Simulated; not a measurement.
## Electronic structure of TaN in real space

Input

```
crystal:
  lattice:
    - [2.9016586661, 0.0, 0.0]
    - [-1.4508293331, 2.512910118, 0.0]
    - [0.0, 0.0, 5.8915240713]
  atoms:
    - { symbol: Ta, position: [0.0, 0.0, 0.0] }
    - { symbol: Ta, position: [0.0, 0.0, 0.5] }
    - { symbol: "N", position: [0.3333333333, 0.6666666667, 0.25] }
    - { symbol: "N", position: [0.6666666667, 0.3333333333, 0.75] }
basis:
  ecutwfc: 500
kpoints:
  mp_grid: { grid: [24, 24, 10] }
hamiltonian:
  xc: r2scan
scf:
  occupations: { method: gaussian, width: 0.15 }
output:
  forces: true
  stress: true
  eigenvalues: true
  write_density: true
  write_potential: true
  elf: true
  volumetric_format: npy
```

Command:

```sh
dft run input.yaml --threads 1 --pin off --max-ram 2560MiB --backend cpu --events-out ev --progress --plain --runs-dir out
```

Below, planes, directions and counts refer to the conventional cell (a = 2.90 Å, b = 2.90 Å, c = 5.89 Å, α = 90.00°, β = 90.00°, γ = 120.00°).

Space group P6₃/mmc.

All numbers below come from an electronic-structure code, DFT r2SCAN, scalar-relativistic, plane waves, PAW.

In a PAW calculation such maps are meaningful between the atoms, not at the nuclei.

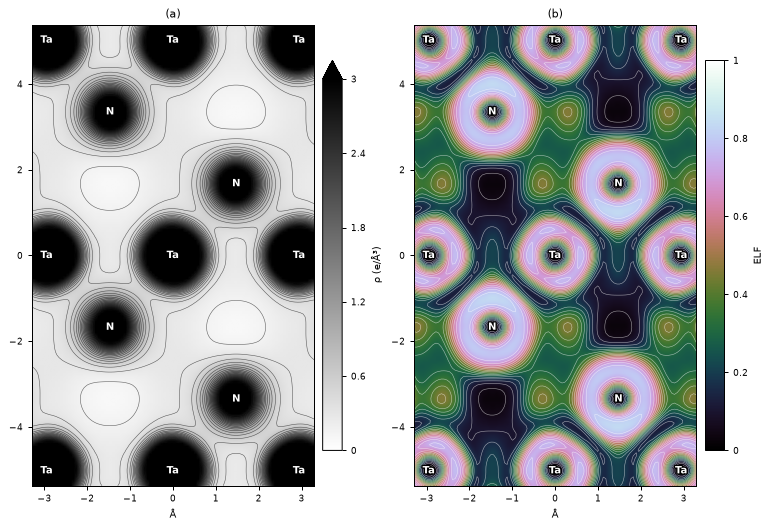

Figure 1. (a) valence charge density (pseudo); (b) electron localisation function on the (110) plane of the conventional cell.

Describe what can be read from this map.

Answer. The plane passes through Ta and N nuclei. Ta–N (2.23 Å): ρ is about 0.51 e/Å³ halfway; the ELF peaks at about 0.80 in the valence shell of N, 0.6 Å from its nucleus, and is about 0.15 at the midpoint (no localised pair shows between them). Ta–Ta (2.95 Å): ρ at the midpoint is about 0.25 e/Å³; the ELF is about 0.20 at the midpoint; no localised pair shows between them. Between the atoms the lowest density in this plane is 0.09 e/Å³. The features right at Ta lie inside the PAW spheres, where the map follows smoothed inner orbitals and isn't to be read closely.

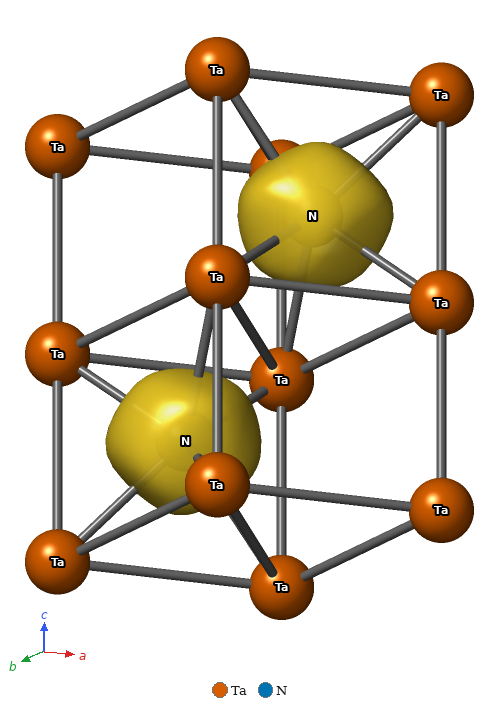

Figure 2. Isosurface of the ELF at 0.6 (yellow), seen at an oblique angle. Only the valence region is drawn (cores and ρ < 0.01 e/Å³ removed). Sticks mark near contacts.

Where are the electrons localised?

Answer. The surface consists of two regions wrapped around N (the valence shell of each), counted in one cell of 4 atoms. Any copies at cell faces, edges or corners count once. Profiles from the grid: Ta–Ta (2.90 Å): the ELF is about 0.25 at the midpoint; no localised pair shows between them.

Metal or insulator at this level of theory?

Answer. It has no gap at the Fermi level in this calculation; for some compounds with open d or f shells that is a failure of the functional, or of the magnetic order tried, and not a property.

Cost: the r2SCAN single point behind this (4 atoms in its input) took 58 s (wall time) on one thread of Intel Xeon Platinum 8259CL (Skylake/Cascade Lake), with a peak memory of 0.73 GiB. The host was shared with other jobs. The program was a development build.
